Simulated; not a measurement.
System: GdP, space group Fm-3m (No. 225).

The given structure:
```cif
data_structure
_symmetry_space_group_name_H-M 'P 1'
_symmetry_Int_Tables_number 1
_cell_length_a 4.0587
_cell_length_b 4.0587
_cell_length_c 4.0587
_cell_angle_alpha 60.000
_cell_angle_beta 60.000
_cell_angle_gamma 60.000
_cell_volume 47.28
loop_
_atom_site_label
_atom_site_type_symbol
_atom_site_fract_x
_atom_site_fract_y
_atom_site_fract_z
_atom_site_occupancy
Gd1 Gd 0.00000 0.00000 0.00000 1
P1 P 0.50000 0.50000 0.50000 1
```

How it was computed, with an electronic-structure code: all-electron LAPW DFT, collinear spins; energies at scaled volumes of the given cell, shape and fractions fixed, counted from the fit's minimum, third-order Birch-Murnaghan fit. Level: r2SCAN, collinear spin.

```json
{"setting": "k mesh", "value": "8×8×8"}
{"setting": "occupations", "value": "Fermi–Dirac"}
{"setting": "smearing width", "value": "0.05 eV"}
{"setting": "potentials", "value": "all electron LAPW, scalar relativistic"}
{"setting": "program settings", "value": "basis error eV/atom 0.001"}
```

What does the calculation give for the energy, pressure and cell moment against volume? The volume takes the values 22.22, 22.69, 23.17, 23.64, 24.11, 24.58, 25.06 Å³/atom.

A third-order Birch–Murnaghan fit gives V0 = 23.67 Å³/atom, B0 = 85.5 GPa and B′ = 3.6. The energy is 26.20 meV/atom at volume 22.22 Å³/atom and 19.79 meV/atom at 25.06 Å³/atom; the lowest computed point is at volume 23.64 Å³/atom (0.01 meV/atom), and no other minimum shows. The pressure falls from 6.08 GPa at volume 22.22 Å³/atom to −4.37 GPa at 25.06 Å³/atom, and changes sign near 23.68 Å³/atom. The cell moment stays at about 7.00 μB.

```tsv
volume (Å³/atom)	energy (meV/atom)	pressure (GPa)	cell moment (μB)
22.22	26.20	6.08	6.99
22.69	11.56	3.90	6.99
23.17	3.00	1.93	7.00
23.64	0.01	0.13	7.00
24.11	2.11	-1.52	7.00
24.58	8.84	-3.02	7.00
25.06	19.79	-4.37	7.00
```

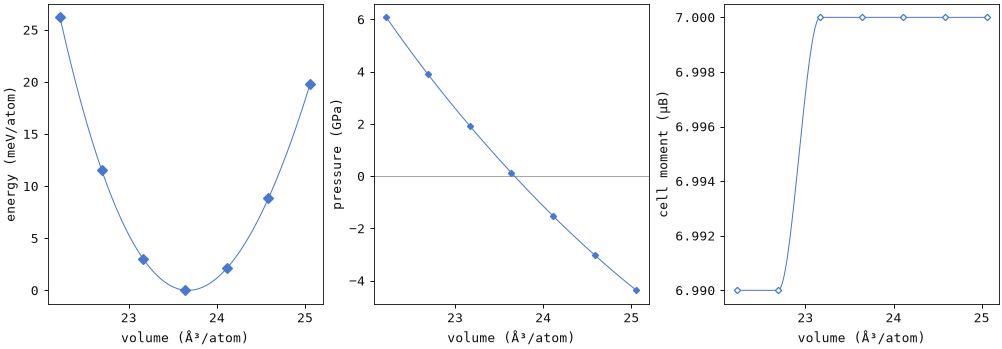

The r2SCAN equation of state behind this (2 atoms in its input) took 3.8 min on 2 threads of Intel Xeon Platinum 8375C (Ice Lake). The host was shared, so the time is rough. The program was a development build.
